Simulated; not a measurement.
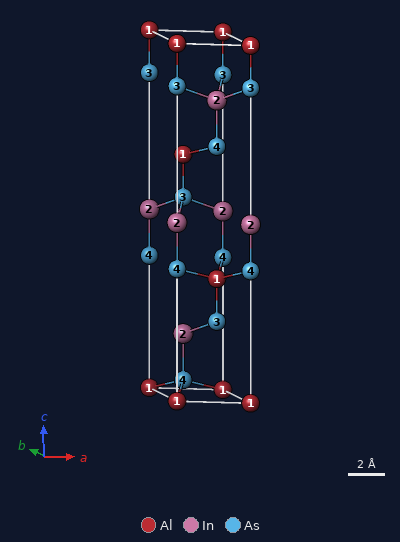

Figure 1. The starting structure (ball-and-stick view of the cell 3 times as large as that of the calculation, set on its symmetry axes, seen slightly off an axis; atoms are numbered from 1 in the order of the input).

## Geometry relaxation, with input and output: AlInAs2

System: AlInAs2 (R3m, 4 atoms in the cell).
Method: DFT, PBE, plane waves, PAW.

The structure was made by swapping elements on the sites of another compound; it need not be a known phase.

Input
```yaml
crystal:
  lattice:
    - [2.1038793797, 1.2146753263, 6.8839733936]
    - [-2.1038793797, 1.2146753263, 6.8839733936]
    - [0.0, -2.4293506523, 6.8839733936]
  atoms:
    - { symbol: Al, position: [0.0002448558, 0.0002448558, 0.0002448558] }
    - { symbol: In, position: [0.4993131781, 0.4993131781, 0.4993131781] }
    - { symbol: As, position: [0.880658263, 0.880658263, 0.880658263] }
    - { symbol: As, position: [0.369783703, 0.369783703, 0.369783703] }
  symmetry: { detect: false }
basis:
  ecutwfc: 420
kpoints:
  mp_grid: { grid: [12, 12, 12] }
hamiltonian:
  xc: pbe
scf:
  occupations: { method: gaussian, width: 0.02 }
  algorithm: direct_min
output:
  forces: true
  eigenvalues: true
  stress: true
relax:
  adjacent_minimum: "off"
  f_tol: 0.01
  max_steps: 60
  cell: { stress_tol: 0.1 }
```

Run on 1 thread of Arm Neoverse V1, 24 GiB of memory available, shared host.

Command:
```bash
dft run input.yaml --threads 1 --pin off --max-ram 2560MiB --backend cpu --events-out ev --progress --plain --runs-dir out
```

The program's output
```
basis.fft_grid_basis auto: the FFT boxes are laid along the combinations [[1, 0, -1], [0, 1, -1], [0, 0, 1]] of the cell's own vectors, 4.208, 4.208 and 7.300 Å long. The dense box has 30×30×50 points. Along the cell's own vectors, as sized, it would have 50×50×50, 2.78 times as many. Of the 6 symmetry operations that the crystal satisfies within crystal.symmetry.tolerance (time reversal apart; of a slab, those that keep its plane) the dense box along the cell's own vectors carries 6, and the one as laid loses 4 of those. basis.fft_grid_basis: typed keeps the cell's own vectors: state it where this run's energies or levels are differenced outside the engine with another run's, or held beside a run that keeps those vectors.
the start keeps a symmetry that the run doesn't impose, so 4 atoms are moved at random by 1.00e-2 Å, to let the relaxation leave a saddle point. relax.escape_saddle: false keeps them in place
Engine: dft, aarch64-unknown-linux-gnu
Pseudopotentials: kind: paw
Pseudopotential: Al, paw, valence charge 3, recommended cutoff 420 eV (normal), Al.paw
Pseudopotential: In, paw, valence charge 13, recommended cutoff 420 eV (normal), In.paw
Pseudopotential: As, paw, valence charge 15, recommended cutoff 420 eV (normal), As.paw
Functional definition: PBE
  parameter kappa = 0.804
  parameter beta = 0.06672455060314922
  exchange = pbe_x(kappa = kappa, mu = beta*pi^2/3)
  correlation = pbe_c(beta = beta)
Error: memory limit exceeded: the `scf loop` phase needs 5.26 GiB against the run's memory maximum of 2.50 GiB; largest carriers: free-energy minimisation 3.90 GiB, wavefunctions 0.75 GiB, unmodelled-tail allowance 0.28 GiB, plane-wave basis 0.11 GiB, reference plane-wave basis 0.11 GiB; wavefunction blocks cannot be spilled: the run varies the cell
with nothing else changed it takes a maximum of at least 5.26 GiB, with nothing to spare, and 5.79 GiB leaves up to a tenth: --max-ram 5.79GiB where that set the maximum, else more of the term that did, and with no share typed, where 5.79 GiB is over 0.88 of the host's memory or its container's limit, a share of 0.88 or more that holds the maximum too (--max-ram-frac F), where one does; The budget is ten elevenths of this run's memory maximum, which was set by `override`, `--max-ram`. Only more of that lifts it, as far as the next of its terms, where there is one: `probe`, the memory found free on the host or within its container's limit (plus what this process already holds); `hard-limit-fraction`, `--max-ram-frac`'s share of the host's memory or its container's limit, at most the whole. Or run on fewer --threads (every phase holds memory for each worker), or reduce the deck (k-points, bands, cutoff, basis.xc_grid; a resume cannot: its deck is fixed); --dry-run prints the memory plan (there is none under scf.eigensolver.kind: dense, nor of a phonons: deck that is refused for the q-mesh of its integrals; under relax.cell it leaves out what runs after the relaxation; the manual's page Python interface lists what else it leaves out, under The engine at run.memory_plan())
```

What the run reported

| quantity | value |
| --- | --- |
| outcome | refused by the program |
| space group (tolerance 0.01 Å) | R3m (160) |

Diagnosis

Settings chosen away from the usual ones: crystal.symmetry set to {"detect": false}; scf.algorithm set to direct_min. The program refused the input: “memory limit exceeded: the `scf loop` phase needs 5.26 GiB against the run's memory maximum of 2.50 GiB; largest carriers: free-energy minimisation 3.90 GiB, wavefunctions 0.75 GiB, unmodelled-tail allowance 0.28 GiB, plane-wave basis 0.11 GiB, reference plane-wave basis 0.11 GiB …”

Time and hardware: the run behind this (4 atoms in its input) lasted 8 s of wall time on one thread of Arm Neoverse V1. The machine was shared with other jobs. The program was a development build.
